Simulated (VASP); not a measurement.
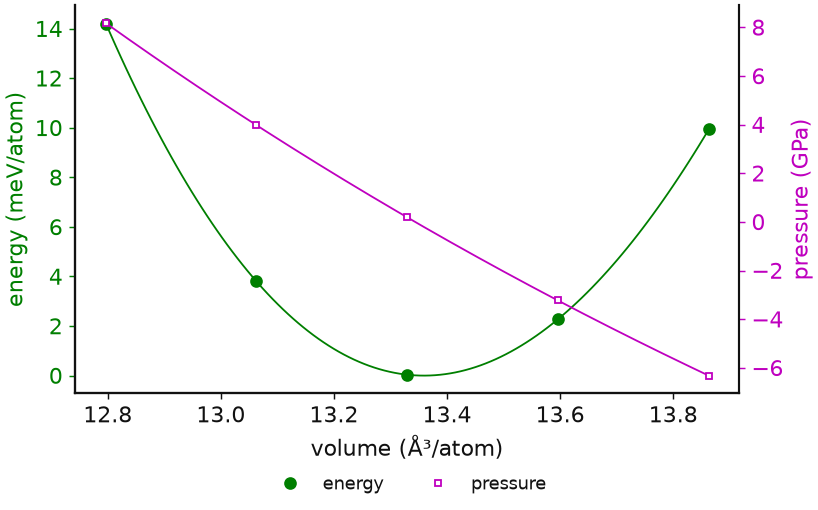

The plot gives the computed energy and pressure against volume for SiO₂, space group P3_121 (No. 152).

Cell as given: a = 5.016 Å, b = 5.016 Å, c = 5.506 Å, α = 90.00°, β = 90.00°, γ = 120.00°; 9 atoms.

Computed with VASP 6.6.1: plane-wave DFT, no spin polarisation; energies at scaled volumes of the given cell, shape and fractions fixed, counted from the fit's minimum, third-order Birch-Murnaghan fit. Level: PBE.

- k mesh: 6×6×4
- occupations: Gaussian
- smearing width: 0.02 eV
- potentials: VASP PAW PBE potentials, recommended
- wave cutoff: 520 eV

Give the values behind the plot as a table.

| volume (Å³/atom) | energy (meV/atom) | pressure (GPa) |
| --- | --- | --- |
| 12.80 | 14.21 | 8.18 |
| 13.06 | 3.80 | 3.98 |
| 13.33 | 0.04 | 0.19 |
| 13.60 | 2.28 | −3.23 |
| 13.86 | 9.94 | −6.32 |

Keep in mind: the atomic fractions, and in a volume scan the shape, are frozen while scaling, which makes layered, chain and framework solids too stiff.

Timing: 6 timed runs behind this (PBE equation of state; inputs of 9 atoms) needed 57 s to 4.9 min of wall time each (median 59 s), on 4 MPI ranks of Intel Xeon Platinum 8375C (Ice Lake). Launch command: `mpirun -np 4 vasp_std > vasp.out`. The hosts were shared with other jobs, which can slow a run.
